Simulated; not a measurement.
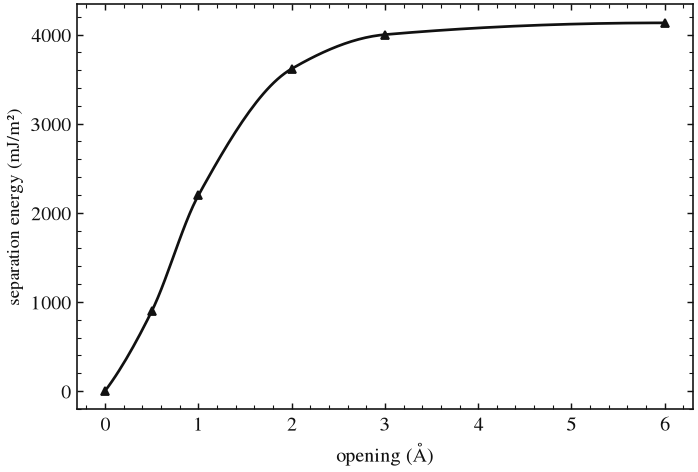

Computed with an electronic-structure code: rigid opening of a crystal across a plane by lengthening cell vector c along the normal, one cut a cell, unrelaxed, by plane-wave density functional theory with PAW datasets, free energies less that of the undisturbed cell; scalar-relativistic. Level: PBE, no spin polarisation.

wave cutoff 420 eV; k mesh 13×13×4; occupations Gaussian; smearing width 0.15 eV; k shift (0, 0, 0) (mesh steps); start relaxed; height of the cut 0 (fraction of cell vector c).

Structure:
```
CELL_PARAMETERS angstrom
-3.54761 0.00000 0.00000
0.00000 0.00000 -3.57922
0.00000 -13.56069 0.00000
ATOMIC_POSITIONS crystal
Ti 0.00000 0.25000 0.57332
Ti 0.50000 0.25000 0.07332
Ti 0.00000 0.75000 0.77968
Ti 0.50000 0.75000 0.27968
Si 0.00000 0.25000 0.23565
Si 0.50000 0.25000 0.73565
Si 0.00000 0.75000 0.11735
Si 0.50000 0.75000 0.61735
Si 0.00000 0.25000 0.92633
Si 0.50000 0.25000 0.42633
Si 0.00000 0.75000 0.42667
Si 0.50000 0.75000 0.92667
```

Separation energy against opening for TiSi₂, space group Cmcm (No. 63).

The energy levels off at about 4130 mJ/m², the work of separating the two rigid halves, or 2070 mJ/m² for each new face on average. The separation energy rises from 0.0 mJ/m² at opening 0.0 Å to 4131.0 mJ/m² at 6.0 Å. The greatest sampled traction is 26.9 GPa. The opening at greatest traction is 0.5 Å. The spacing at cut is 1.99 Å.

Run times: 6 of the runs behind this (PBE single point; inputs of 12 atoms) took 84 s to 3.7 min of wall time each (median 2.5 min), on 2 threads of Intel Xeon at 2.5 GHz (Skylake/Cascade Lake). Launch command: `dft run input.yaml --threads 2 --pin off --max-ram 5120MiB --backend cpu --events-out ev --progress --plain --runs-dir out`. The hosts were shared, so the times are rough. The program was a development build.
